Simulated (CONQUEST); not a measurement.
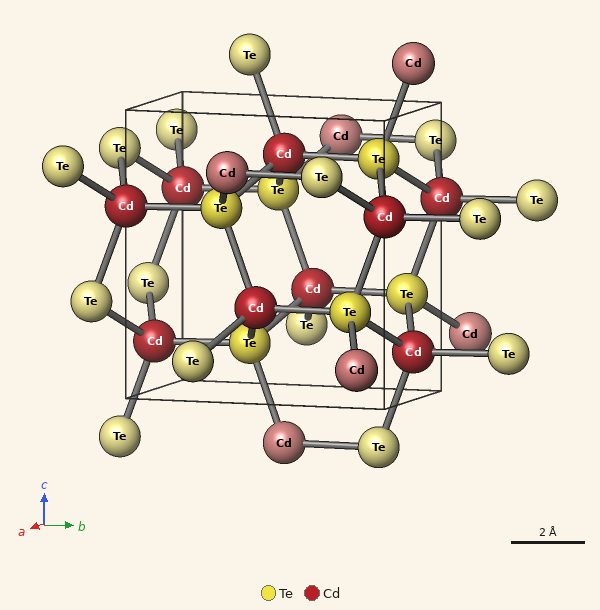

Figure 1. The structure as given in the input (ball-and-stick view of the cell of the calculation, seen slightly off an axis; neighbours outside the cell are drawn fainter). Near neighbours in the crystal (not all of them lie inside the picture): Te has 4 Cd at 2.77 to 2.92 Å; Cd has 4 Te at 2.77 to 2.92 Å.

**CdTe: density-of-states run**

- system: CdTe (P1, 8 atoms in the cell)
- method: Kohn-Sham DFT of a periodic cell, LDA-GTH, PseudoDojo NC LDA, no spin polarisation (CONQUEST 1.3)

The structure derives from a Materials Project entry. It belongs to a series of runs on one base structure; here: atoms moved at random by about 0.05 A.

### Log
```
Simulation cell dimensions:     8.7556 a0 x    14.3665 a0 x    15.1652 a0

      Atomic coordinates (a0)
         Atom         X         Y         Z  Species
            1    0.0403   12.4815    5.0349        1
            2    4.4181   12.4815   12.6174        1
            3    0.0515    5.3333   10.2370        1
            4    4.4294    5.3333    2.6544        1
            5    0.0217    7.2382    5.0662        2
            6    4.3995    7.2382   12.6488        2
            7    0.0566    0.0514   10.1285        2
            8    4.4344    0.0514    2.5460        2

         Monkhorst-Pack mesh:   4 x   3 x   3 gamma-centred
        This calculation includes non-local pseudopotentials,
         with a maximum core radius of      6.86982683

    Job title: CdTe
    Job to be run: static calculation

    Ground state search:
      Support functions represented with PAO basis
      1:1 PAO to SF mapping
      Non-spin-polarised electrons
      Solving for the K matrix using diagonalisation
      Using order  2 Methfessel-Paxton smearing

    Integration grid size:     40 x   72 x   72

    Integration grid spacing:  0.219 a0 x 0.200 a0 x 0.211 a0

    Number of species:  2
    --------------------------------------------------------
    |   #  mass (au)  Charge (e)  SF Rad (a0)  NSF  Label  |
    --------------------------------------------------------
    |   1    127.600      16.000        7.223   13  Te     |
    |   2    112.410      20.000        7.004   16  Cd     |
    --------------------------------------------------------
          SCF tolerance:                 0.00000100
          SCF iterations:               100

    The functional used will be LDA GTH96

           radial cut-off to be used is taken to be max PAO cut-off radius for this species:    6.869827

           greatest ang. mom. for making density from PAOs:  2

           radial cut-off to be used is taken to be max PAO cut-off radius for this species:    6.764938

           greatest ang. mom. for making density from PAOs:  2
    Minimum blocs/proc is     3240. Maximum blocs/proc is     3240
    set_atom_dens: In set_atomic_density, electrons :     144.000000000000
 matrix_size & matrix_size_padH =          116         116

    Screened ion int: energy:    -893.194865096846 Ha

    new_SC_potl: Starting.  Tolerance:  0.10000E-05

    PulayMixSC: Starting Pulay mixing, A_up =  0.500 A_dn =  0.500
    PulayMixSC: Spin non-polarised calculation.
          Harris-Foulkes Energy            :     -1119.602653792150932 Ha
          GroundState Energy (kT --> 0)    :     -1119.602649796545847 Ha
          Free Energy (E-TS)               :     -1119.602648464677486 Ha
          DFT Total Energy                 :     -1119.435476625165848 Ha
          Total number of electrons        :       143.999999999998181
    PulayMixSC: Pulay iteration     1 residual:              0.88342E-03
          Harris-Foulkes Energy            :     -1119.517281498195416 Ha
          GroundState Energy (kT --> 0)    :     -1119.517276853098565 Ha
          Free Energy (E-TS)               :     -1119.517275304732948 Ha
          DFT Total Energy                 :     -1119.513108699673467 Ha
          Total number of electrons        :       144.000068517366657
    PulayMixSC: Pulay iteration     2 residual:              0.33024E-03
          Harris-Foulkes Energy            :     -1119.514375588373014 Ha
          GroundState Energy (kT --> 0)    :     -1119.514370892591160 Ha
          Free Energy (E-TS)               :     -1119.514369327330542 Ha
          DFT Total Energy                 :     -1119.513395472138654 Ha
          Total number of electrons        :       144.000101552458915
    PulayMixSC: Pulay iteration     3 residual:              0.15730E-03
          Harris-Foulkes Energy            :     -1119.513466144986523 Ha
          GroundState Energy (kT --> 0)    :     -1119.513462480219687 Ha
          Free Energy (E-TS)               :     -1119.513461258630969 Ha
          DFT Total Energy                 :     -1119.513465652254126 Ha
          Total number of electrons        :       144.000136332568985
    PulayMixSC: Pulay iteration     4 residual:              0.36457E-05
          Harris-Foulkes Energy            :     -1119.513465813756056 Ha
          GroundState Energy (kT --> 0)    :     -1119.513462129174968 Ha
          Free Energy (E-TS)               :     -1119.513460900981045 Ha
          DFT Total Energy                 :     -1119.513465658162659 Ha
          Total number of electrons        :       144.000138167294182
    PulayMixSC: Pulay iteration     5 residual:              0.11184E-05
          Harris-Foulkes Energy            :     -1119.513466138553440 Ha
          GroundState Energy (kT --> 0)    :     -1119.513462453790908 Ha
          Free Energy (E-TS)               :     -1119.513461225536503 Ha
          DFT Total Energy                 :     -1119.513466125079503 Ha
          Total number of electrons        :       144.000138306777785
    PulayMixSC: Pulay iteration     6 residual:              0.31974E-06
    PulayMixSC: Reached SCF tolerance of  0.31974E-06 after      6 iterations
      | Number of electrons      =       144.000138
      |* band energy as 2Tr[K.H] =      -181.428899208853181 Ha
      |  screened ion-ion energy =      -893.194865096845774 Ha
      |  Ha correction           =         4.176487894617138 Ha
      |  XC correction           =       -49.066165544556817 Ha
      | GS Energy with kT -> 0   =     -1119.513462453790908 Ha
      | Free Energy as E-TS      =     -1119.513461225536503 Ha
      |* Harris-Foulkes energy   =     -1119.513466138553440 Ha
      |* DFT total energy        =     -1119.513466125079503 Ha
      |  estimated accuracy      =        -0.000000013473937 Ha
    get_E_and_F: Change in energy during last step of electronic optimisation: -0.32480E-06

    BIBLIOGRAPHY: Please consider citing the following references in the conquest.bib file

    CONQUEST:         Bowler2002pt, Miyazaki2004, Nakata2020
    Basis:            Bowler2019
    DM:               Bowler:2006xr
    Pseudopotentials: Hamann2013, Bowler2019

    Warnings written to file Conquest_warnings; please check
```

### File coords.dat
```
    8.7556059833     0.0000000000     0.0000000000
    0.0000000000    14.3665147012     0.0000000000
    0.0000000000     0.0000000000    15.1651544145
8
  0.0402626541  12.4815417734   5.0348691785 1 T T T
  4.4180656458  12.4815417734  12.6174463858 1 T T T
  0.0515486302   5.3333387186  10.2370024276 1 T T T
  4.4293516219   5.3333387186   2.6544252204 1 T T T
  0.0216745026   7.2381518033   5.0661852224 2 T T T
  4.3994774943   7.2381518033  12.6487624296 2 T T T
  0.0565743481   0.0513602901  10.1285412433 2 T T T
  4.4343773397   0.0513602901   2.5459640360 2 T T T
```

### File PostProcessCQ.log
```
CONQUEST charge density conversion and STM image simulation

D. R. Bowler (UCL) and A. Nakata (NIMS)

  Creating projected density of states (pDOS); also generating DOS

  Calculating density of states (DOS)
    Reading k-points from eigenvalues file, not setting from input file
    Fermi level:     -0.16683 Ha   (=    -4.540 eV)
  Reading bands between   -0.100E+13Ha and    0.100E+13Ha
  Bands     1 to   116 were written out by CONQUEST
  DOS lower limit set by user:     -0.76680 Ha
  DOS upper limit set by user:      0.23320 Ha
  Sigma set by user:     0.002000 Ha
  Dividing DOS into   301 bins of width     0.003387 Ha
 iDOS_low is    36.000000028800009
  DOS between      -0.775 Ha and Ef integrates to       71.997 electrons
  DOS between      -0.775 Ha and       0.241 Ha integrates to       86.162 electrons

  Calculating projected density of states (DOS)
    Resolving in l
    Producing pDOS for all atoms in cell
  Opening block file: hilbert_make_blk.dat
  Original run on        1 processors
  Results of integrating pDOS between      -0.775 and       0.241 Ha (electrons per atom).
       Atom       Total        l=0        l=1        l=2
          1       6.890      1.931      4.958      0.001
          2       6.890      1.931      4.958      0.001
          3       6.888      1.930      4.956      0.001
          4       6.888      1.930      4.956      0.001
          5      11.109      1.117      0.003      9.989
          6      11.109      1.117      0.003      9.989
          7      11.111      1.120      0.003      9.989
          8      11.111      1.120      0.003      9.989
  Integrated pDOS:      71.997 electrons
```

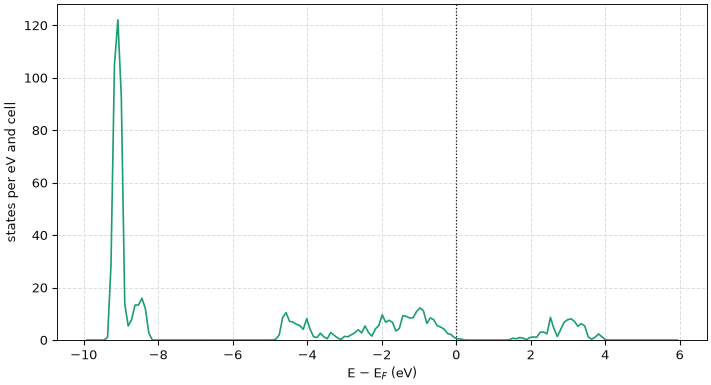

Figure 2. Density of states from the levels on the mesh of the run, whose fine structure reflects that mesh, with energies from the Fermi level of the run. At the top of the window the curve may fall because the computed bands end.

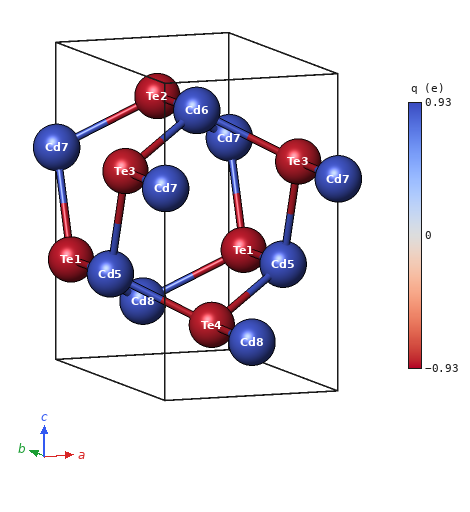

Figure 3. Mulliken charges, as the colour of each atom (ball-and-stick view of the cell of the calculation, seen slightly off an axis; atoms are numbered from 1 in the order of the input). By element: Te −0.89 to −0.88 and Cd +0.89 e.

The run was set up as follows.

### Input file
```
IO.Title CdTe
IO.Coordinates coords.dat
IO.FractionalAtomicCoords F
IO.Iprint 2
IO.Iprint_init 1
General.NumberOfSpecies 2
General.PseudopotentialType hamann
General.FunctionalType 2
General.DifferentFunctional T
AtomMove.TypeOfRun static
AtomMove.FullStress T
Grid.GridCutoff 100
DM.SolutionMethod diagon
Diag.MPMesh T
Diag.GammaCentred T
Diag.MPMeshX 4
Diag.MPMeshY 3
Diag.MPMeshZ 3
Diag.kT 0.00183747
minE.SCTolerance 1e-6
Diag.SmearingType 1
Diag.MPOrder 2
SC.MaxIters 100
IO.AtomChargeOutput T
IO.writeDOS T
IO.write_proj_DOS T
IO.DumpChargeDensity T
IO.DumpTotPot T
%block ChemicalSpeciesLabel
1 127.600 Te
2 112.410 Cd
%endblock
```

Launched with:
```bash
Conquest, then PostProcessCQ with the Process lines added to Conquest_input
```

### Key numbers

| quantity | value |
| --- | --- |
| outcome | converged |
| space group (tolerance 0.01 Å) | P1 (1) |
| electrons treated | 144 |
| free energy | −30463.5132 eV |
| Fermi energy of the self-consistent step | −4.540 eV |
| gap on the k-point mesh | 0.13 eV |
| hardware | 1 thread of AMD EPYC (Zen 5), 16 GiB of memory available, shared host |
| wall time | 10 s |
| peak memory | 0.62 GiB |

Further notes kept with the run: read_and_write: Functional in input file differs to pseudopotential but proceeding: 2 -1012. Points of doubt noted for this run: small atomic basis.
